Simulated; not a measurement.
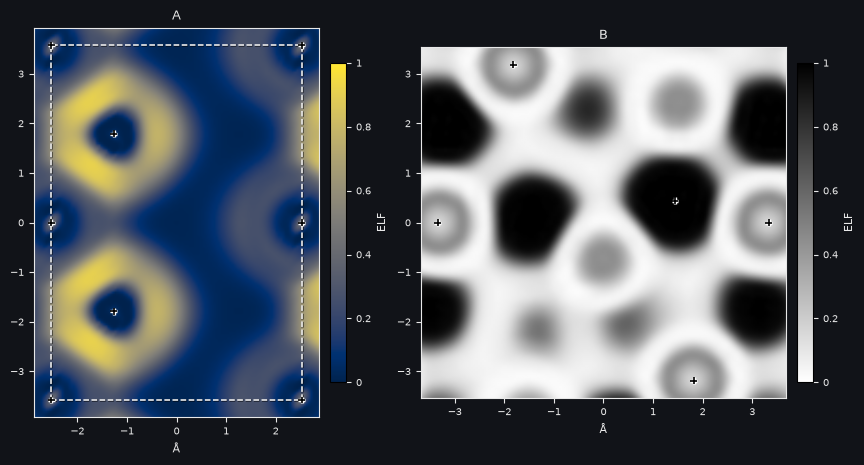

The ELF of 2 systems, each on a plane through atoms (crosses mark nuclei in the plane).

These are results of DFT PBE, scalar-relativistic, plane waves, PAW, not measurements.

System 1: GaP, the (110) plane of the conventional cell. Space group F-43m; a generated structure, not necessarily the stable one; changed on purpose from its base cell (volume × 0.8); computed pressure about 34 GPa in this cell.

System 2: MgH2, the (111) plane of the conventional cell. Space group Pbcn; a cell that goes back to a database of computed crystals (as listed there, or changed since), not necessarily the ambient phase.

```
Mg H
1.0
     4.50673    0.00000    0.00000
     0.00000    5.44122    0.00000
     0.00000    0.00000    4.92644
Mg H
4 8
Cartesian
  2.2534 4.5317 3.6948
  0.0000 3.6302 1.2316
  2.2534 0.9096 1.2316
  0.0000 1.8111 3.6948
  3.2814 4.8444 2.0671
  1.0280 3.3175 2.8593
  3.4787 3.3175 4.5304
  1.2254 4.8444 0.3961
  3.2814 0.5968 4.5304
  1.0280 2.1238 0.3961
  3.4787 2.1238 2.0671
  1.2254 0.5968 2.8593
```

Match each panel to its system.

Panel A is system 1, GaP: the plane holds Ga and P. Ga–P (2.19 Å): the ELF peaks at about 0.90 in the valence shell of P, 0.8 Å from its nucleus, and is about 0.75 at the midpoint. Panel B is system 2, MgH2: the plane holds Mg and H.

Wall-clock times: PBE single point (2 atoms), 0.92 s on 4 threads of Arm Neoverse V2; PBE cell relaxation (12 atoms), 40 s on 2 threads of Arm Neoverse V1. The times give a sense of scale, and aren't a controlled comparison. The hosts were shared, so the times are rough. The program was a development build.
